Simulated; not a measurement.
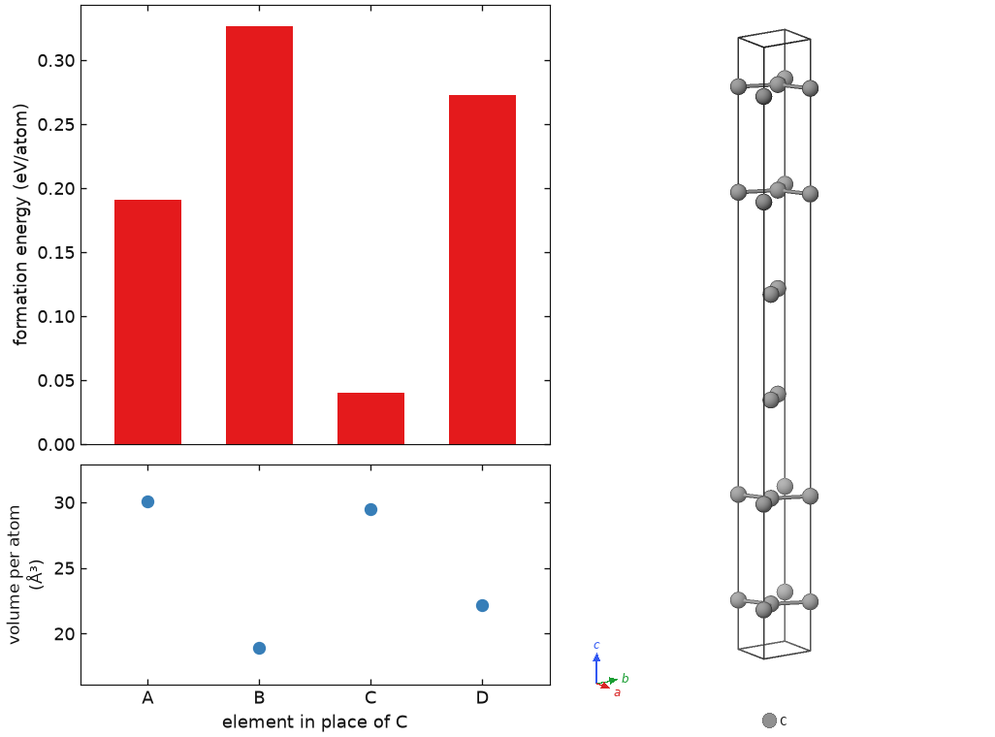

The picture above shows the formation energies of the crystals made by putting other elements on the sites of C, with the volume per atom below, for C, space group R-3m (No. 166). The labels are replaced by letters. In alphabetical order the cases are: Ge; Pb; Si; Sn. The conventional cell is drawn beside the plot.

Cell as given: a = 7.052 Å, b = 7.052 Å, c = 7.052 Å, α = 19.97°, β = 19.97°, γ = 19.97°; 4 atoms.

How it was computed, with an electronic-structure code: elements put in turn on all sites of one element of the given relaxed cell, each crystal relaxed again keeping its symmetry; energy over elements is per atom, over the elements' standard states; plane waves with PAW datasets, Γ-centred k mesh; energies extrapolated to zero smearing. Level: LDA, no spin polarisation.

```csv
setting,value
wave cutoff,420 eV
```

Q: Which letter stands for which element in place of C?

A: A: Sn (0.1908 eV/atom); B: Si (0.3268 eV/atom); C: Pb (0.0404 eV/atom); D: Ge (0.2724 eV/atom).

Cost: 5 timed runs behind this (LDA cell relaxation; inputs of 4 atoms) needed 27 s to 4.6 min of wall time each (median 2.1 min), on one thread of Intel Xeon Platinum 8375C (Ice Lake) or Intel Xeon Platinum 8488C (Sapphire Rapids). The hosts were shared with other jobs. The program was a development build.
